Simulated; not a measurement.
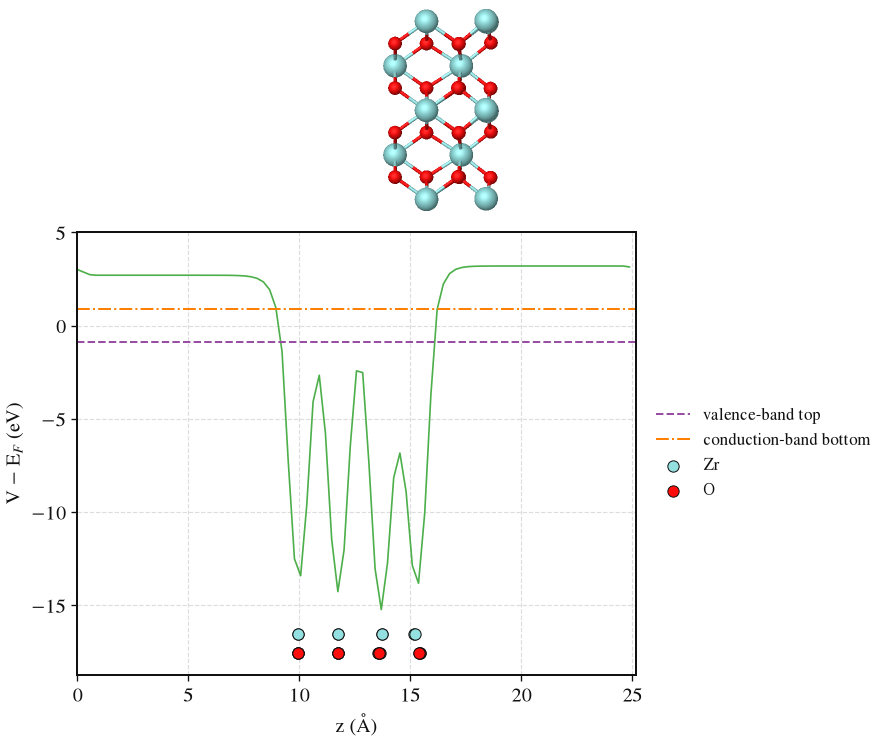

Plane-averaged electrostatic potential energy of an electron across the slab; circles at the bottom mark the heights of the atoms. The structure is drawn too. System: a (110) slab cut from ZrO₂ (Fm-3m), ended by ZrO₂ planes, 24 atoms in the cell, the slab at its places in the relaxed adsorbed structure. DFT PBE+D3(BJ), scalar-relativistic, plane waves, PAW, no spin polarisation, 2×3×1 k mesh, 420 eV cutoff.

From the vacuum level at the right face the ionisation potential is 4.06 eV and the electron affinity 2.33 eV; at the left face they are 3.56 and 1.83 eV. The slab's gap, their difference before rounding, is 1.73 eV. The vacuum level is 0.49 eV higher at the right than at the left, so the slab carries a dipole along its normal; the ramp in the vacuum, at or near the edge of the plot, is the dipole correction that keeps each side flat. The outermost atoms are 5.5 Å apart, which leaves 19.7 Å of vacuum in a cell 25.1 Å high.

The atoms aren't at rest in this cell (largest force 4.4 eV/Å), so the relaxed material can differ.

The PBE+D3(BJ) single point behind this (24 atoms in its input) took 18 s of wall time on 4 threads of Arm Neoverse V2, with a peak memory of 1.9 GiB. The command was `dft run input.yaml --threads 4 --pin off --max-ram 10240MiB --backend cpu --events-out ev --progress --plain --runs-dir out`. The host was shared, and the program was a development build.
